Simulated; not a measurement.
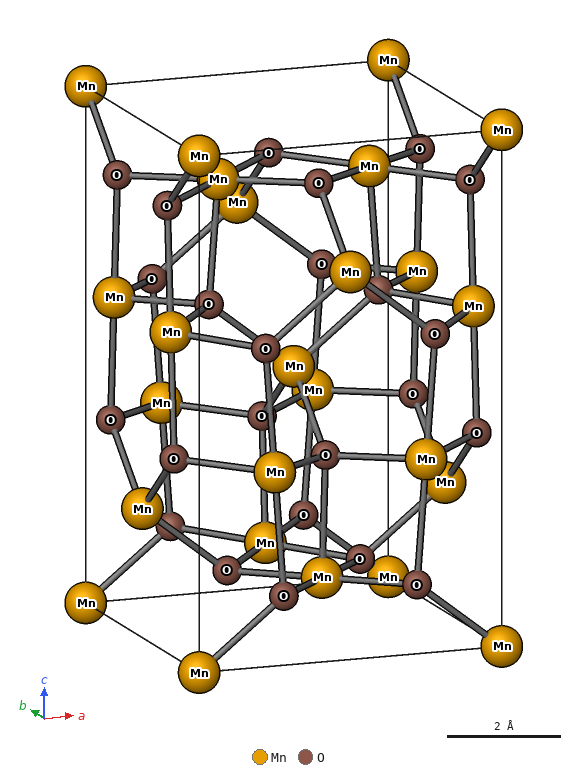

Structure drawing (ball-and-stick), viewed slightly off an axis. Thin lines show the conventional unit cell, with boundary atoms drawn in all their periodic places.

The composition is Mn₃O₄.

**What surrounds each O atom?**

Each O has four Mn in a distorted tetrahedral arrangement at about 1.9 to 2.3 Å.

**Is the bonded network molecular, chain-like, layered or three-dimensional?**

The bonds build a three-dimensional framework.

Its origin is a structure as deposited in the Crystallography Open Database. Earlier steps of the study may have refined or changed the cell and positions. The program was used for an electronic-structure calculation on it.

The run behind this (14 atoms in its input) took 47 s of wall time on 4 threads of Arm Neoverse V1, with a peak memory of 0.93 GiB. The host was shared, so the time is rough. The program was a development build.
